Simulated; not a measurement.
# Ti3PbO7: field-gradient calculation (part 3 of 3)

Ti3PbO7 (P2₁/m, 22 atoms in the cell); DFT, PBE, plane-wave PAW, default files, with spin-orbit coupling, frozen cores; cutoff 420 eV, 4×6×2 k-mesh, Fermi–Dirac smearing of 0.02 eV. The structure derives from a Materials Project entry. It belongs to a series of runs on one base structure; here: spin-orbit coupling.

Geometry of the input (Å; fractional positions):
```
6.6095  0.0000  0.0000
0.0000  3.8152  0.0000
-1.5245  0.0000  10.6528
Ti 0.5510  0.7500  0.8986
Ti 0.4490  0.2500  0.1014
Ti 0.6929  0.7500  0.5648
Ti 0.3071  0.2500  0.4352
Ti 0.2532  0.7500  0.6554
Ti 0.7468  0.2500  0.3446
Pb 0.0046  0.7500  0.1503
Pb 0.9954  0.2500  0.8497
O  0.4746  0.7500  0.0736
O  0.5254  0.2500  0.9264
O  0.7442  0.7500  0.3827
O  0.2558  0.2500  0.6173
O  0.3562  0.7500  0.4790
O  0.6438  0.2500  0.5210
O  0.8327  0.7500  0.9441
O  0.1673  0.2500  0.0559
O  0.9553  0.7500  0.6291
O  0.0447  0.2500  0.3709
O  0.5654  0.7500  0.7142
O  0.4346  0.2500  0.2858
O  0.2498  0.7500  0.8246
O  0.7502  0.2500  0.1754
```

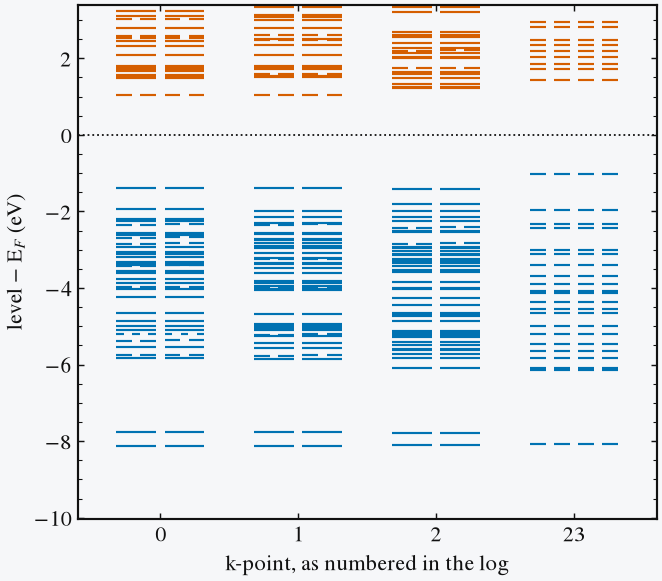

**Figure 1.** Kohn–Sham levels near the Fermi level (dotted) at the few k-points that the log prints; levels within 0.02 eV of each other stand side by side. Among these points the highest filled and lowest empty levels are 2.06 eV apart, which is the gap on the mesh.

Cost: the run behind this (22 atoms in its input) needed 6.6 min on one thread of Intel Xeon 6975P-C (Granite Rapids), with a peak memory of 2.4 GiB. Command: `dft run input.yaml --threads 1 --pin off --max-ram 3072MiB --backend cpu --events-out ev --progress --plain --runs-dir out`. The host was shared, and the program was a development build.
